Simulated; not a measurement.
Run report: AlO2, single-point calculation (part 2 of 2)

The same run, continued: AlO2 (Pnma, 48 atoms in the cell); DFT PBE, scalar-relativistic, plane waves, PAW, no spin polarisation; cutoff 420 eV, 1×2×2 k-mesh, Gaussian smearing of 0.05 eV. The structure derives from an entry of the Crystallography Open Database.

### Output, continued
```
  k-point 1: bands = ["-13.6382", "-13.6382", "-12.9841", "-12.9841", "-12.9220", "-12.9220", "-12.0990", "-12.0990", "-12.0990", "-12.0990", "-12.0372", "-12.0372", "-12.0372", "-12.0372", "-12.0173", "-12.0173", "-11.8390", "-11.8390", "-11.7988", "-11.7988", "-11.3219", "-11.3219", "-11.3219", "-11.3219", "-11.2631", "-11.2631", "-11.2631", "-11.2631", "-11.2078", "-11.2078", "-11.0413", "-11.0413", "-0.9469", "-0.9469", "-0.7949", "-0.7949", "-0.7949", "-0.7949", "-0.1167", "-0.1167",
      "-0.1167", "-0.1167", "-0.0220", "-0.0220", "-0.0026", "-0.0026", "0.6602", "0.6602", "0.6602", "0.6602", "0.8356", "0.8356", "0.8356", "0.8356", "0.9492", "0.9492", "0.9730", "0.9730", "1.4489", "1.4489", "1.4489", "1.4489", "1.7895", "1.7895", "2.2245", "2.2245", "2.2245", "2.2245", "2.4851", "2.4851", "2.6212", "2.6212", "2.7069", "2.7069", "2.8079", "2.8079", "3.0280", "3.0280", "3.1939", "3.1939",
      "3.1939", "3.1939", "3.2818", "3.2818", "3.2818", "3.2818", "3.3826", "3.3826", "3.6296", "3.6296", "3.6459", "3.6459", "3.6982", "3.6982", "3.7384", "3.7384", "3.7384", "3.7384", "3.7636", "3.7636", "3.9285", "3.9285", "4.0448", "4.0448", "4.1212", "4.1212", "4.1212", "4.1212", "4.4577", "4.4577", "4.4577", "4.4577", "4.5353", "4.5353", "4.6222", "4.6222", "4.7690", "4.7690", "4.7773", "4.7773",
      "4.9030", "4.9030", "4.9030", "4.9030", "5.0061", "5.0061", "5.1231", "5.1231", "12.4954", "12.4954", "14.1723", "14.1723", "14.4011", "14.4011", "14.7903", "14.7903", "15.1915", "15.1915", "15.1915", "15.1915", "15.5470", "15.5470", "15.6897", "15.6897", "15.7306", "15.7306", "15.7306", "15.7306", "16.2302", "16.2302", "16.7013", "16.7013", "16.7013", "16.7013", "16.8409", "16.8409", "17.5938", "17.5938", "17.5938", "17.5938",
      "18.0792", "18.0792", "18.0792", "18.0792", "18.2573", "18.2573", "18.3994", "18.3994"]
  k-point 2: bands = ["-13.3005", "-13.3005", "-12.7630", "-12.7630", "-12.7163", "-12.7163", "-12.7163", "-12.7163", "-12.5311", "-12.5311", "-12.2082", "-12.2082", "-12.2082", "-12.2082", "-11.7320", "-11.7320", "-11.7320", "-11.7320", "-11.7239", "-11.7239", "-11.5095", "-11.5095", "-11.4964", "-11.4964", "-11.1554", "-11.1554", "-11.1554", "-11.1554", "-11.1436", "-11.1436", "-10.9387", "-10.9387", "-0.5894", "-0.5894", "-0.2774", "-0.2774", "-0.2774", "-0.2774", "-0.1452", "-0.1452",
      "0.2790", "0.2790", "0.2790", "0.2790", "0.6626", "0.6626", "0.7973", "0.7973", "0.8447", "0.8447", "0.8447", "0.8447", "0.8449", "0.8449", "1.0702", "1.0702", "1.1909", "1.1909", "1.6068", "1.6068", "1.6068", "1.6068", "1.8429", "1.8429", "1.8429", "1.8429", "1.9229", "1.9229", "2.0116", "2.0116", "2.1259", "2.1259", "2.3258", "2.3258", "2.5854", "2.5854", "2.6869", "2.6869", "2.7154", "2.7154",
      "2.7569", "2.7569", "2.7747", "2.7747", "2.7747", "2.7747", "3.3538", "3.3538", "3.3538", "3.3538", "3.5106", "3.5106", "3.5106", "3.5106", "3.7427", "3.7427", "3.8136", "3.8136", "3.8935", "3.8935", "3.8935", "3.8935", "3.9183", "3.9183", "3.9540", "3.9540", "4.2166", "4.2166", "4.2166", "4.2166", "4.3013", "4.3013", "4.4975", "4.4975", "4.4975", "4.4975", "4.5676", "4.5676", "4.8379", "4.8379",
      "5.0091", "5.0091", "5.0091", "5.0091", "5.1034", "5.1034", "5.1878", "5.1878", "13.7712", "13.7712", "15.1505", "15.1505", "15.1505", "15.1505", "15.1540", "15.1540", "15.4970", "15.4970", "15.8361", "15.8361", "15.8361", "15.8361", "16.3665", "16.3665", "16.4489", "16.4489", "16.4489", "16.4489", "16.4820", "16.4820", "17.2751", "17.2751", "17.3349", "17.3349", "17.3349", "17.3349", "17.4710", "17.4710", "17.7786", "17.7786",
      "17.9068", "17.9068", "17.9959", "17.9959", "18.2671", "18.2671", "18.2671", "18.2671"]
  k-point 3: bands = ["-13.1258", "-13.1258", "-13.1258", "-13.1258", "-12.6022", "-12.6022", "-12.6022", "-12.6022", "-12.5022", "-12.5022", "-12.5022", "-12.5022", "-11.8536", "-11.8536", "-11.8536", "-11.8536", "-11.6511", "-11.6511", "-11.6511", "-11.6511", "-11.5665", "-11.5665", "-11.5665", "-11.5665", "-11.1936", "-11.1936", "-11.1936", "-11.1936", "-11.0212", "-11.0212", "-11.0212", "-11.0212", "-0.5661", "-0.5661", "-0.5661", "-0.5661", "0.1160", "0.1160", "0.1160", "0.1160",
      "0.2672", "0.2672", "0.2672", "0.2672", "0.4731", "0.4731", "0.4731", "0.4731", "0.6929", "0.6929", "0.6929", "0.6929", "1.1369", "1.1369", "1.1369", "1.1369", "1.3305", "1.3305", "1.3305", "1.3305", "1.7526", "1.7526", "1.7526", "1.7526", "2.0536", "2.0536", "2.0536", "2.0536", "2.1539", "2.1539", "2.1539", "2.1539", "2.2495", "2.2495", "2.2495", "2.2495", "2.6432", "2.6432", "2.6432", "2.6432",
      "2.8937", "2.8937", "2.8937", "2.8937", "3.1301", "3.1301", "3.1301", "3.1301", "3.2917", "3.2917", "3.2917", "3.2917", "3.4984", "3.4984", "3.4984", "3.4984", "3.8989", "3.8989", "3.8989", "3.8989", "4.0572", "4.0572", "4.0572", "4.0572", "4.1468", "4.1468", "4.1468", "4.1468", "4.2369", "4.2369", "4.2369", "4.2369", "4.3866", "4.3866", "4.3866", "4.3866", "4.6572", "4.6572", "4.6572", "4.6572",
      "5.1098", "5.1098", "5.1098", "5.1098", "5.1366", "5.1366", "5.1366", "5.1366", "14.2089", "14.2089", "14.2089", "14.2089", "15.2969", "15.2969", "15.2969", "15.2969", "15.5434", "15.5434", "15.5434", "15.5434", "16.1877", "16.1877", "16.1877", "16.1877", "16.6557", "16.6557", "16.6557", "16.6557", "16.9605", "16.9605", "16.9605", "16.9605", "17.3576", "17.3576", "17.3576", "17.3576", "17.5010", "17.5010", "17.5010", "17.5010",
      "17.8879", "17.8879", "17.8879", "17.8879", "18.0057", "18.0057", "18.0058", "18.0058"]
```

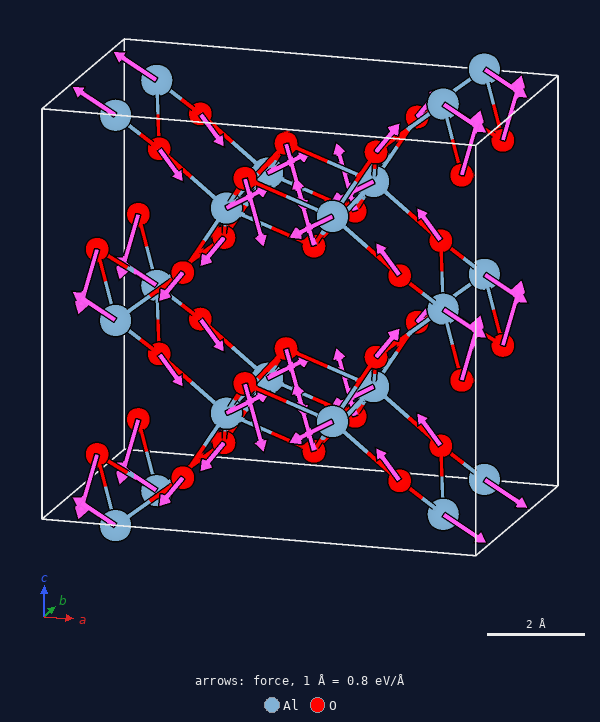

*Forces on the atoms as pink arrows (ball-and-stick view of the cell of the calculation, seen slightly off an axis).*

The largest act on O33, O34, O35, O36, O37, O38 and 10 more (1.23 eV/Å); all 16 Al atoms (0.91 eV/Å); O17, O18, O19, O20, O21, O22 and 10 more (0.71 eV/Å). Atoms are counted from 1 in the order of the input and aren't labelled in the picture. 

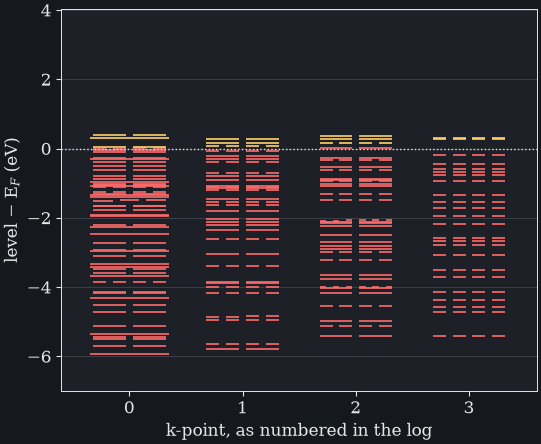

*Kohn–Sham levels near the Fermi level (dotted) at the few k-points that the log prints; levels within 0.02 eV of each other stand side by side.*

The system is metallic on the full mesh.

The run was set up as follows.

### Input file
```yaml
crystal:
  lattice:
    - [9.44, 0.0, 0.0]
    - [0.0, 5.68, 0.0]
    - [0.0, 0.0, 8.84]
  atoms:
    - { symbol: Al, position: [0.146, 0.125, 0.476] }
    - { symbol: Al, position: [0.146, 0.125, 0.976] }
    - { symbol: Al, position: [0.146, 0.625, 0.476] }
    - { symbol: Al, position: [0.146, 0.625, 0.976] }
    - { symbol: Al, position: [0.854, 0.375, 0.024] }
    - { symbol: Al, position: [0.854, 0.375, 0.524] }
    - { symbol: Al, position: [0.854, 0.875, 0.024] }
    - { symbol: Al, position: [0.854, 0.875, 0.524] }
    - { symbol: Al, position: [0.354, 0.375, 0.226] }
    - { symbol: Al, position: [0.354, 0.375, 0.726] }
    - { symbol: Al, position: [0.354, 0.875, 0.226] }
    - { symbol: Al, position: [0.354, 0.875, 0.726] }
    - { symbol: Al, position: [0.646, 0.125, 0.274] }
    - { symbol: Al, position: [0.646, 0.125, 0.774] }
    - { symbol: Al, position: [0.646, 0.625, 0.274] }
    - { symbol: Al, position: [0.646, 0.625, 0.774] }
    - { symbol: O, position: [0.801, 0.125, 0.1435] }
    - { symbol: O, position: [0.801, 0.125, 0.6435] }
    - { symbol: O, position: [0.801, 0.625, 0.1435] }
    - { symbol: O, position: [0.801, 0.625, 0.6435] }
    - { symbol: O, position: [0.199, 0.375, 0.3565] }
    - { symbol: O, position: [0.199, 0.375, 0.8565] }
    - { symbol: O, position: [0.199, 0.875, 0.3565] }
    - { symbol: O, position: [0.199, 0.875, 0.8565] }
    - { symbol: O, position: [0.699, 0.375, 0.3935] }
    - { symbol: O, position: [0.699, 0.375, 0.8935] }
    - { symbol: O, position: [0.699, 0.875, 0.3935] }
    - { symbol: O, position: [0.699, 0.875, 0.8935] }
    - { symbol: O, position: [0.301, 0.125, 0.1065] }
    - { symbol: O, position: [0.301, 0.125, 0.6065] }
    - { symbol: O, position: [0.301, 0.625, 0.1065] }
    - { symbol: O, position: [0.301, 0.625, 0.6065] }
    - { symbol: O, position: [0.944, 0.125, 0.401] }
    - { symbol: O, position: [0.944, 0.125, 0.901] }
    - { symbol: O, position: [0.944, 0.625, 0.401] }
    - { symbol: O, position: [0.944, 0.625, 0.901] }
    - { symbol: O, position: [0.056, 0.375, 0.099] }
    - { symbol: O, position: [0.056, 0.375, 0.599] }
    - { symbol: O, position: [0.056, 0.875, 0.099] }
    - { symbol: O, position: [0.056, 0.875, 0.599] }
    - { symbol: O, position: [0.556, 0.375, 0.151] }
    - { symbol: O, position: [0.556, 0.375, 0.651] }
    - { symbol: O, position: [0.556, 0.875, 0.151] }
    - { symbol: O, position: [0.556, 0.875, 0.651] }
    - { symbol: O, position: [0.444, 0.125, 0.349] }
    - { symbol: O, position: [0.444, 0.125, 0.849] }
    - { symbol: O, position: [0.444, 0.625, 0.349] }
    - { symbol: O, position: [0.444, 0.625, 0.849] }
basis:
  ecutwfc: 420
  fft_grid_basis: typed
kpoints:
  mp_grid: { grid: [1, 2, 2] }
hamiltonian:
  xc: pbe
  pseudopotentials: { kind: paw }
scf:
  occupations: { method: gaussian, width: 0.05 }
output:
  forces: true
  stress: false
  eigenvalues: true
  bader: false
  write_density: true
  volumetric_format: npy
```

Command:
```bash
dft run input.yaml --threads 4 --pin off --max-ram 10240MiB --backend cpu --events-out ev --progress --plain --runs-dir out
```

### Results in brief

- outcome: converged
- space group (tolerance 0.01 Å): Pnma (62)
- electrons treated: 240
- free energy: −26776.4017 eV
- Fermi energy: 4.836 eV
- gap on the k-point mesh: none (metallic)
- largest force (length of the vector): 1.234 eV/Å
- hardware: 4 threads of Arm Neoverse V2, 24 GiB of memory available, shared host
- wall time: 7.1 s (CPU time 26 s)
- peak memory: 1.6 GiB

### Notes

The k-point mesh may be coarse for a cell of this size, so the results may not be converged.
